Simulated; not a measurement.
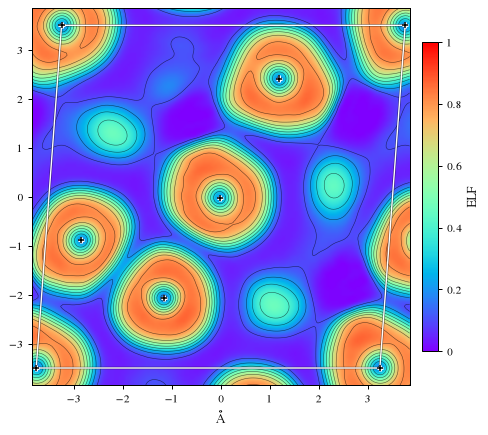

The ELF on a plane through atoms (crosses mark nuclei in the plane).

Level of theory: DFT PBEsol, scalar-relativistic, plane waves, PAW.

Candidates:
A. YAl$_{15}$O$_{24}$ (cell with a defect), a = 7.01 Å, b = 7.01 Å, c = 7.01 Å, α = 85.77°, β = 85.77°, γ = 85.77°. 
B. Mg$_{16}$O$_{15}$ (cell charge +2, with a compensating background) (cell with a defect), a = 7.30 Å, b = 7.30 Å, c = 7.30 Å, α = 109.47°, β = 109.47°, γ = 109.47°. The program warned that a starting moment wasn't kept; spin-polarised, but the moments vanished.
C. GdAl$_{15}$O$_{24}$ (cell with a defect), a = 7.01 Å, b = 7.01 Å, c = 7.01 Å, α = 85.77°, β = 85.77°, γ = 85.77°. Spin-polarised.

Question: Which system is this?

Answer: Candidate C: GdAl$_{15}$O$_{24}$ on the (001) plane of the calculation cell, which holds Gd and O. Gd–O (2.07 Å): the ELF peaks at about 0.85 in the valence shell of O, 0.6 Å from its nucleus, and drops to about 0.25 between the two atoms; no localised pair shows between them.

Cost: 3 timed runs behind this (PBEsol relaxation; inputs of 31 to 40 atoms) took 14 to 47 s of wall time each, on 8 threads of Arm Neoverse V1 or Arm Neoverse V2. The hosts were shared, so the times are rough. The program was a development build.
